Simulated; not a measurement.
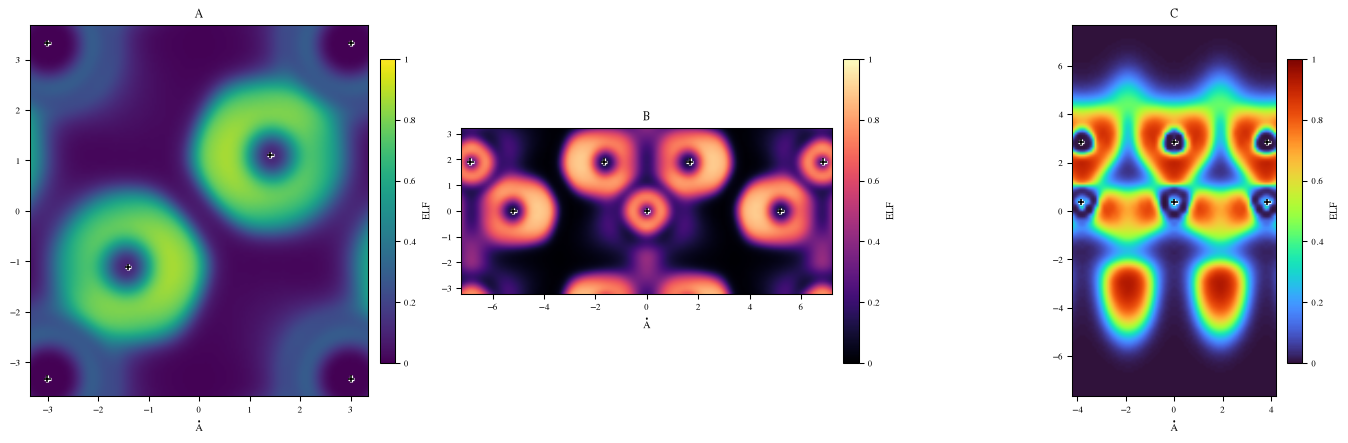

The ELF of 3 systems, each on a plane through atoms (crosses mark nuclei in the plane).

Theory: DFT PBE+D3(BJ), scalar-relativistic, plane waves, PAW.

System 1: SnSe2, the (110) plane of the conventional cell. Space group P-3m1.

```cif
data_structure
_symmetry_space_group_name_H-M 'P 1'
_symmetry_Int_Tables_number 1
_cell_length_a 3.8390
_cell_length_b 3.8390
_cell_length_c 6.0116
_cell_angle_alpha 90.000
_cell_angle_beta 90.000
_cell_angle_gamma 120.000
_cell_volume 76.73
loop_
_atom_site_label
_atom_site_type_symbol
_atom_site_fract_x
_atom_site_fract_y
_atom_site_fract_z
_atom_site_occupancy
Sn1 Sn 0.00000 0.00000 0.00000 1
Se1 Se 0.33333 0.66667 0.26515 1
Se2 Se 0.66667 0.33333 0.73485 1
```

System 2: AlP (slab), the (100) plane of the calculation cell, a cut from vacuum to vacuum. Relaxed with some atoms held in place (force components of up to 1.0 eV/Å remain on those).

System 3: MoSe2, the (110) plane of the conventional cell. Space group P6₃/mmc; changed on purpose from its base cell (volume × 1.10, shape and atoms relaxed); computed pressure about −2 GPa in this cell; computed without spin polarisation.

```
Mo Se
1.0
     3.30984    0.00000    0.00000
    -1.65492    2.86641    0.00000
     0.00000    0.00000   13.72167
Mo Se
2 4
Direct
  0.33333 0.66667 0.25000
  0.66667 0.33333 0.75000
  0.33333 0.66667 0.62831
  0.66667 0.33333 0.12831
  0.33333 0.66667 0.87169
  0.66667 0.33333 0.37169
```

Which map belongs to which system?

Answer. Panel A is system 1, SnSe2: the plane holds Sn and Se. Sn–Se (2.73 Å): the ELF is about 0.60 at the midpoint. Panel B is system 3, MoSe2: the plane holds Mo and Se. Mo–Se (2.54 Å): the ELF is about 0.50 at the midpoint. Panel C is system 2, AlP: the plane holds Al and P. Al–P (2.48 Å): the ELF peaks at about 0.90 in the valence shell of P, 0.9 Å from its nucleus, and is about 0.90 at the midpoint.

Wall-clock times: PBE+D3(BJ) cell relaxation (3 atoms), 3.5 s on 4 threads of Intel Xeon 6975P-C (Granite Rapids); PBE+D3(BJ) relaxation (24 atoms), 65 s on 2 threads of Arm Neoverse V1; PBE+D3(BJ) fixed-volume relaxation (6 atoms), 99 s on one thread of Intel Xeon Platinum 8259CL (Skylake/Cascade Lake). Launch command of the longest: `dft run input.yaml --threads 1 --pin off --max-ram 2560MiB --backend cpu --events-out ev --progress --plain --runs-dir out`. Each time covers all that its run computed. The hosts were shared, so the times are rough. The program was a development build.
